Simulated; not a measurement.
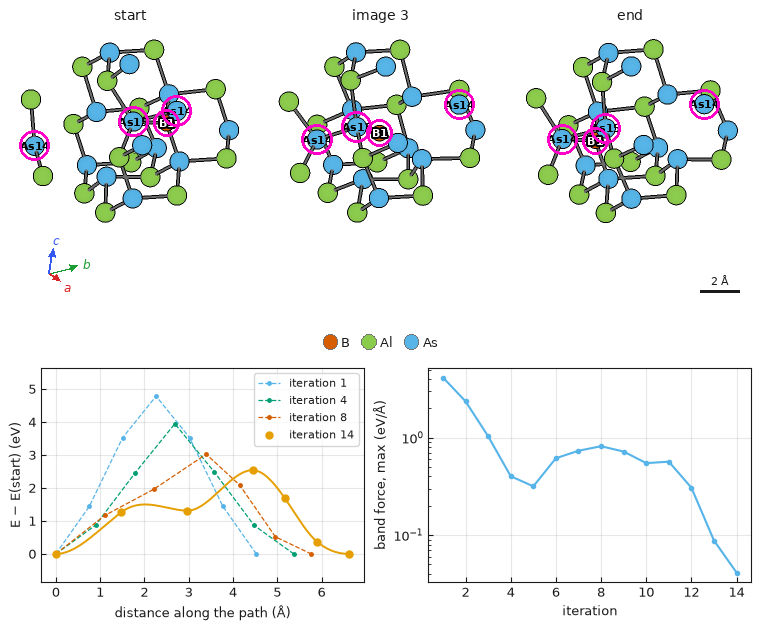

A nudged-elastic-band calculation for a defect cell of composition Al6BAs8 (15 atoms in the cell). Images are numbered from 0 (start) to 6 (end). The plot follows the band through its iterations. The picture is a ball-and-stick view of the atoms within 5.6 Å of the middle of the path, seen slightly off an axis. The atoms that move most are ringed. Bonds to atoms that aren't drawn are left out.

Computed with DFT PBEsol, scalar-relativistic, plane waves, PAW.

Input file:
```yaml
crystal:
  lattice:
    - [0.0, 5.675801601, -5.675801601]
    - [5.675801601, 5.675801601, 0.0]
    - [5.675801601, 0.0, -5.675801601]
  atoms:
    - { symbol: B, position: [0.4756859443, 0.0243140557, 0.4756859443] }
    - { symbol: Al, position: [0.0148670101, -0.0204763563, 0.4898348714] }
    - { symbol: Al, position: [0.0148670101, 0.5157744747, 0.4898348714] }
    - { symbol: Al, position: [0.4898348714, -0.0204763563, 0.0148670101] }
    - { symbol: Al, position: [0.4898348714, 0.5157744747, 0.0148670101] }
    - { symbol: Al, position: [-0.010126005, 0.010126005, -0.010126005] }
    - { symbol: Al, position: [-0.0018456663, 0.5018456663, -0.0018456663] }
    - { symbol: As, position: [0.1172125446, 0.1282285273, 0.1172125446] }
    - { symbol: As, position: [0.1172125446, 0.6373463836, 0.1172125446] }
    - { symbol: As, position: [0.6011615462, 0.1289604498, 0.1409175542] }
    - { symbol: As, position: [0.6151794846, 0.6067269586, 0.1713665982] }
    - { symbol: As, position: [0.1409175542, 0.1289604498, 0.6011615462] }
    - { symbol: As, position: [0.1713665982, 0.6067269586, 0.6151794846] }
    - { symbol: As, position: [0.6319158458, 0.0213288833, 0.6319158458] }
    - { symbol: As, position: [0.6319158458, 0.7148394251, 0.6319158458] }
basis:
  ecutwfc: 420
  xc_grid: 2
kpoints:
  mp_grid: { grid: [2, 2, 2], shift: [0.0, 0.0, 0.0] }
hamiltonian:
  xc: pbesol
scf:
  occupations: { method: gaussian, width: 0.02 }
output:
  forces: true
neb:
  images: 5
  f_tol: 0.05
  max_iterations: 70
  order_check: false
  final_atoms:
    - { symbol: B, position: [0.4757836252, -0.4757836252, 0.4757836252] }
    - { symbol: Al, position: [0.0149228344, 0.0157686245, 0.4898246035] }
    - { symbol: Al, position: [0.0149228344, 0.4794839376, 0.4898246035] }
    - { symbol: Al, position: [0.4898246035, 0.0157686245, 0.0149228344] }
    - { symbol: Al, position: [0.4898246035, 0.4794839376, 0.0149228344] }
    - { symbol: Al, position: [-0.0020276264, 0.0020276264, -0.0020276264] }
    - { symbol: Al, position: [-0.0101653391, 0.5101653391, -0.0101653391] }
    - { symbol: As, position: [0.1172078927, 0.1373606994, 0.1172078927] }
    - { symbol: As, position: [0.1172078927, 0.6282235151, 0.1172078927] }
    - { symbol: As, position: [0.6151137324, 0.1067230022, 0.1714402632] }
    - { symbol: As, position: [0.6012699412, 0.6289854378, 0.1407591833] }
    - { symbol: As, position: [0.1714402632, 0.1067230022, 0.6151137324] }
    - { symbol: As, position: [0.1407591833, 0.6289854378, 0.6012699412] }
    - { symbol: As, position: [0.6319577795, 0.2147788236, 0.6319577795] }
    - { symbol: As, position: [0.6319577795, 0.5213056173, 0.6319577795] }
```

Launched with:
```bash
dft run input.yaml --threads 4 --pin off --max-ram 10240MiB --backend cpu --events-out ev --progress --plain --runs-dir out
```

Q: Did the band converge, and can the barrier be trusted?

A: The run is converged, with reservations. The band converged in 14 iterations. The largest component of the band force went from 4.2 to 0.041 eV/Å. The climbing image converged on the top of the path. Its curvatures weren't checked. The first iteration put the highest image at 4.78 eV. The two ends have the same energy, and the highest point, image 3, lies 2.54 eV above the start.

Limits of the set-up: the k-point mesh is coarse for a cell with partly filled bands; the periodic images lie only 8.0 Å apart, so the values are limited by the cell's size.

Cost: 12 min on 4 threads of Intel(R) Xeon(R) Processor @ 2.50GHz (Skylake/Cascade Lake) (shared host), peak memory 2 GiB.
